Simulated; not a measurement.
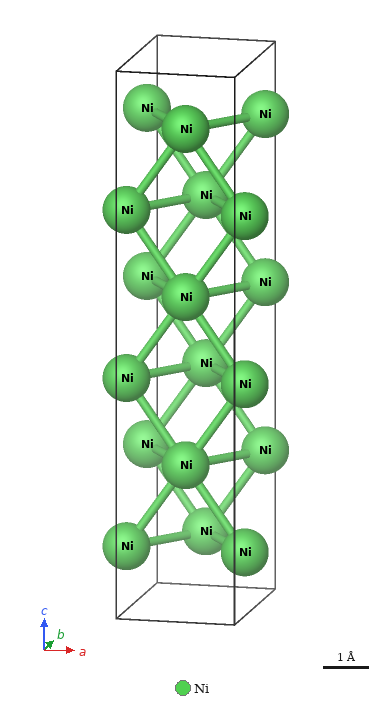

A ball-and-stick picture of a crystal structure, seen slightly off an axis. The box is the conventional unit cell; atoms on or close to its faces, edges and corners are drawn wherever they repeat.

Contacts drawn as bonds: Ni–Ni up to 2.67 Å (cut-off distances).

How many atoms count towards one cell?

Answer. 12 (nickel), counting shared atoms by their share.

State the lattice type.

Answer. Base-centred orthorhombic.

Identify the space group.

Answer. Cmme (No. 67), with Ni on 4g, Ni on 4g and Ni on 4g.

Is the bonded network molecular, chain-like, layered or three-dimensional?

Answer. The contacts within bonding distance build Ni layers parallel to (001).

The initial geometry was a structure listed in the Materials Project. The crystal was then opened or pressed together across a cut. A calculation with the program used it as input.

At this level of theory the run's own cell isn't at rest (stretched, at -5 GPa and forces up to 0.6 eV/Å), so its distances can differ from those at equilibrium, the more so the softer the solid.

Run time: the PBEsol single point behind this (6 atoms in its input) took 5.6 min on 2 threads of Arm Neoverse V1, with a peak memory of 3.1 GiB. Launch command: `dft run input.yaml --threads 2 --pin off --max-ram 5120MiB --backend cpu --events-out ev --progress --plain --runs-dir out`. The host was shared, and the program was a development build.
